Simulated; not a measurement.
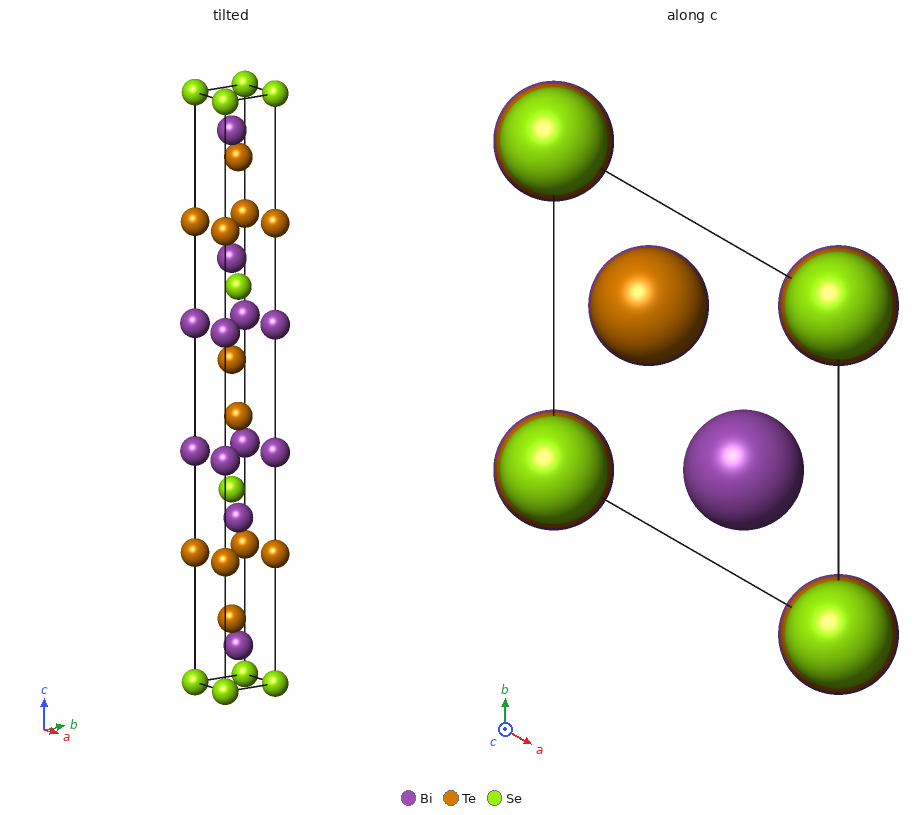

We look at a spheres-only model of the crystal slightly off an axis and along the c axis. The conventional unit cell is outlined; an atom on or near a face, edge or corner is repeated at each equivalent position.

The box has a = 4.32 Å, b = 4.32 Å, c = 31.76 Å, α = 90.00°, β = 90.00°, γ = 120.00°.

Find the formula by counting the atoms in the cell.

Bi2Te2Se. The cell holds 6 Bi, 6 Te, 3 Se, counting shared atoms by their share.

Lattice type?

Rhombohedral (trigonal R) lattice; the crystal system is trigonal.

Give the space group.

R-3m (No. 166), with Bi on 6c, Te on 6c and Se on 3a.

The model was built from a structure listed in the Materials Project. Earlier steps of the study, as a rule a relaxation of our own, may have changed the cell and positions, so they can lie some per cent off the listed ones. It went into a calculation with the program.

Run time: a run of the PBEsol single point behind this (5 atoms in its input) needed 9.2 s (wall time) on 2 threads of Intel Xeon Platinum 8488C (Sapphire Rapids), with a peak memory of 0.63 GiB. The host was shared, so the time is rough. The program was a development build.
